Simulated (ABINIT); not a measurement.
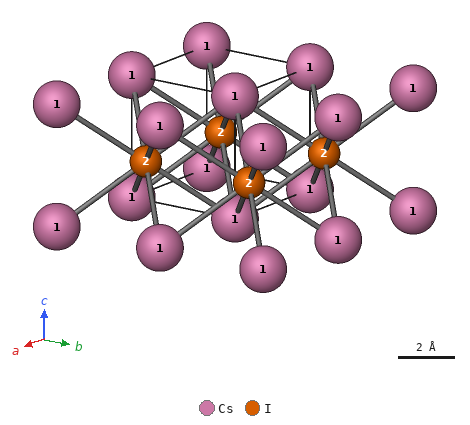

*The input geometry (ball-and-stick view of the cell of the calculation, repeated 2 × 2 × 1, seen at an oblique angle; atoms are numbered from 1 in the order of the input).*

## Optical-spectrum calculation, with input and output: CsI (part 1 of 2)

CsI (Pm-3m, 2 atoms in the cell), computed with Kohn-Sham DFT of a periodic cell, PBE, PseudoDojo NC SR PBE v0.4.1 standard, no spin polarisation (ABINIT 10.8.3).

The structure derives from an entry of the Crystallography Open Database.

## Log
```
.Version 10.8.3 of ABINIT
 DATASET    1 : space group Pm -3 m (#221); Bravais cP (primitive cubic)
================================================================================
 Values of the parameters that define the memory need for DATASET  1.
     intxc =       0    ionmov =       0      iscf =       7    lmnmax =       8
     lnmax =       8     mgfft =      40  mpssoang =       4    mqgrid =    3001
     natom =       2  nloc_mem =       1    nspden =       1   nspinor =       1
    nsppol =       1      nsym =      48    n1xccc =    2501    ntypat =       2
    occopt =       1   xclevel =       2
       mpw =        4083          nfft =       64000          nkpt =          20
================================================================================
================================================================================

 DATASET    2 : space group Pm -3 m (#221); Bravais cP (primitive cubic)
================================================================================
 Values of the parameters that define the memory need for DATASET  2.
     intxc =       0    ionmov =       0      iscf =      -2    lmnmax =       8
     lnmax =       8     mgfft =      40  mpssoang =       4    mqgrid =    3001
     natom =       2  nloc_mem =       1    nspden =       1   nspinor =       1
    nsppol =       1      nsym =      48    n1xccc =    2501    ntypat =       2
    occopt =       1   xclevel =       2
       mpw =        4083          nfft =       64000          nkpt =          20
================================================================================
================================================================================

 DATASET    3 : space group Pm -3 m (#221); Bravais cP (primitive cubic)
================================================================================
 Values of the parameters that define the memory need for DATASET  3.
     intxc =       0    ionmov =       0      iscf =       7    lmnmax =       8
     lnmax =       8     mgfft =      40  mpssoang =       4    mqgrid =    3001
     natom =       2  nloc_mem =       1    nspden =       1   nspinor =       1
    nsppol =       1      nsym =      48    n1xccc =    2501    ntypat =       2
    occopt =       1   xclevel =       2
       mpw =        4083          nfft =       64000          nkpt =          20
================================================================================
================================================================================

--------------------------------------------------------------------------------
------------- Echo of variables that govern the present computation ------------
--------------------------------------------------------------------------------
 -outvars: echo values of preprocessed input variables --------
            acell      1.0000000000E+00  1.0000000000E+00  1.0000000000E+00 Bohr
              amu      1.32905430E+02  1.26904470E+02
           diemac      6.00000000E+00
             ecut      2.60000000E+01 Hartree
           getden1          0
           getden2          1
           getden3          0
           getwfk1          0
           getwfk2          0
           getwfk3          2
             iscf1          7
             iscf2         -2
             iscf3          7
              ixc          11
           jdtset        1    2    3
         kptrlatt        8    0    0      0    8    0      0    0    8
          kptrlen      6.90384983E+01
            natom           2
            nband1          8
            nband2         20
            nband3         16
           nbdbuf1          0
           nbdbuf2          4
           nbdbuf3          0
           ndtset           3
            ngfft          40      40      40
             nkpt          20
            nstep1         80
            nstep2        120
            nstep3         80
             nsym          48
           ntypat           2
        optdriver1          0
        optdriver2          0
        optdriver3          8
           prtden1          1
           prtden2          0
           prtden3          1
        prtebands           0
           prteig           0
           prtevk1          0
           prtevk2          0
           prtevk3          1
            prtwf1          0
            prtwf2          1
            prtwf3          1
            rprim      8.6298122933E+00  0.0000000000E+00  0.0000000000E+00
                       0.0000000000E+00  8.6298122933E+00  0.0000000000E+00
                       0.0000000000E+00  0.0000000000E+00  8.6298122933E+00
           shiftk      5.00000000E-01  5.00000000E-01  5.00000000E-01
          spgroup         221
           tolvrs1     1.00000000E-12
           tolvrs2     0.00000000E+00
           tolvrs3     0.00000000E+00
           tolwfr1     0.00000000E+00
           tolwfr2     1.00000000E-12
           tolwfr3     0.00000000E+00
            typat      1  2
         wfk_task1          0
         wfk_task2          0
         wfk_task3          7
           xangst      0.0000000000E+00  0.0000000000E+00  0.0000000000E+00
                       2.2833499984E+00  2.2833499984E+00  2.2833499984E+00
            xcart      0.0000000000E+00  0.0000000000E+00  0.0000000000E+00
                       4.3149061467E+00  4.3149061467E+00  4.3149061467E+00
             xred      0.0000000000E+00  0.0000000000E+00  0.0000000000E+00
                       5.0000000000E-01  5.0000000000E-01  5.0000000000E-01
            znucl       55.00000   53.00000

================================================================================

 chkinp: Checking input parameters for consistency, jdtset=   1.

 chkinp: Checking input parameters for consistency, jdtset=   2.

 chkinp: Checking input parameters for consistency, jdtset=   3.

================================================================================
== DATASET  1 ==================================================================

--- !DatasetInfo
iteration_state: {dtset: 1, }
dimensions: {natom: 2, nkpt: 20, mband: 8, nsppol: 1, nspinor: 1, nspden: 1, mpw: 4083, }
cutoff_energies: {ecut:  26.0, pawecutdg:  -1.0, }
electrons: {nelect:   1.60000000E+01, charge:   0.00000000E+00, occopt:   1.00000000E+00, tsmear:   1.00000000E-02, }
meta: {optdriver: 0, ionmov: 0, optcell: 0, iscf: 7, paral_kgb: 0, }
...

 Exchange-correlation functional for the present dataset will be:
  GGA: Perdew-Burke-Ernzerhof functional - ixc=11
  J.P.Perdew, K.Burke, M.Ernzerhof, PRL 77, 3865 (1996)

 Real(R)+Recip(G) space primitive vectors, cartesian coordinates (Bohr,Bohr^-1):
 R(1)=  8.6298123  0.0000000  0.0000000  G(1)=  0.1158774  0.0000000  0.0000000
 R(2)=  0.0000000  8.6298123  0.0000000  G(2)=  0.0000000  0.1158774  0.0000000
 R(3)=  0.0000000  0.0000000  8.6298123  G(3)=  0.0000000  0.0000000  0.1158774
 Unit cell volume ucvol=  6.4269371E+02 bohr^3
 Angles (23,13,12)=  9.00000000E+01  9.00000000E+01  9.00000000E+01 degrees

 getcut: wavevector=  0.0000  0.0000  0.0000  ngfft=  40  40  40
         ecut(hartree)=     26.000   => boxcut(ratio)=   2.01933

--- Pseudopotential description ------------------------------------------------
- pspini: atom type   1  psp file is ./Cs.upf
  55.00000   9.00000  171031                  znucl, zion, pspdat
12 -101130 3 -1 2414                          pspcod,pspxc,lmax,lloc,mmax
     nproj     2     2     2     2

- pspini: atom type   2  psp file is ./I.upf
  53.00000   7.00000  171031                  znucl, zion, pspdat
12 -101130 2 -1 1196                          pspcod,pspxc,lmax,lloc,mmax
     nproj     2     2     2     0

   6.71795251E+02                                ecore*ucvol(ha*bohr**3)
--------------------------------------------------------------------------------

================================================================================

--- !BeginCycle
iteration_state: {dtset: 1, }
solver: {iscf: 7, nstep: 80, nline: 4, wfoptalg: 0, }
tolerances: {tolvrs: 1.00E-12, }
...

     iter   Etot(hartree)      deltaE(h)  residm     vres2
 ETOT  1  -36.415079448177    -3.642E+01 1.125E-02 5.236E+01
 ETOT  2  -36.425832646106    -1.075E-02 7.190E-06 1.051E+00
 ETOT  3  -36.425976534605    -1.439E-04 5.147E-07 9.097E-02
 ETOT  4  -36.425982064801    -5.530E-06 1.327E-07 1.768E-03
 ETOT  5  -36.425982223401    -1.586E-07 1.079E-08 1.433E-05
 ETOT  6  -36.425982228516    -5.116E-09 4.094E-10 5.040E-07
 ETOT  7  -36.425982228820    -3.035E-10 4.019E-11 1.224E-08
 ETOT  8  -36.425982228842    -2.168E-11 5.374E-12 3.862E-09
 ETOT  9  -36.425982228844    -2.508E-12 4.356E-13 3.272E-11
 ETOT 10  -36.425982228845    -5.613E-13 6.459E-14 1.327E-11
 ETOT 11  -36.425982228844     2.487E-13 5.483E-15 1.669E-12
 ETOT 12  -36.425982228845    -3.126E-13 7.959E-16 1.509E-14

 At SCF step   12       vres2   =  1.51E-14 < tolvrs=  1.00E-12 =>converged.

 Cartesian components of stress tensor (hartree/bohr^3)
  sigma(1 1)= -1.95070697E-05  sigma(3 2)=  0.00000000E+00
  sigma(2 2)= -1.95070697E-05  sigma(3 1)=  0.00000000E+00
  sigma(3 3)= -1.95070697E-05  sigma(2 1)=  0.00000000E+00

--- !ResultsGS
iteration_state: {dtset: 1, }
comment   : Summary of ground state results
lattice_vectors:
- [  8.6298123,   0.0000000,   0.0000000, ]
- [  0.0000000,   8.6298123,   0.0000000, ]
- [  0.0000000,   0.0000000,   8.6298123, ]
lattice_lengths: [   8.62981,    8.62981,    8.62981, ]
lattice_angles: [ 90.000,  90.000,  90.000, ] # degrees, (23, 13, 12)
lattice_volume:   6.4269371E+02
convergence: {deltae: -3.126E-13, res2:  1.509E-14, residm:  7.959E-16, diffor: null, }
etotal    :  -3.64259822E+01
entropy   :   0.00000000E+00
fermie    :   4.75123139E-02
cartesian_stress_tensor: # hartree/bohr^3
- [ -1.95070697E-05,   0.00000000E+00,   0.00000000E+00, ]
- [  0.00000000E+00,  -1.95070697E-05,   0.00000000E+00, ]
- [  0.00000000E+00,   0.00000000E+00,  -1.95070697E-05, ]
pressure_GPa:   5.7392E-01
xred      :
- [  0.0000E+00,   0.0000E+00,   0.0000E+00, Cs]
- [  5.0000E-01,   5.0000E-01,   5.0000E-01,  I]
cartesian_forces: # hartree/bohr
- [ -0.00000000E+00,  -0.00000000E+00,  -0.00000000E+00, ]
- [ -0.00000000E+00,  -0.00000000E+00,  -0.00000000E+00, ]
force_length_stats: {min:   0.00000000E+00, max:   0.00000000E+00, mean:   0.00000000E+00, }
...

 Integrated electronic density in atomic spheres:
```

The ABINIT run behind this (2 atoms in its input) took 1.9 min of wall time on one thread of Arm Neoverse V2. The host was shared with other jobs, which can slow a run.
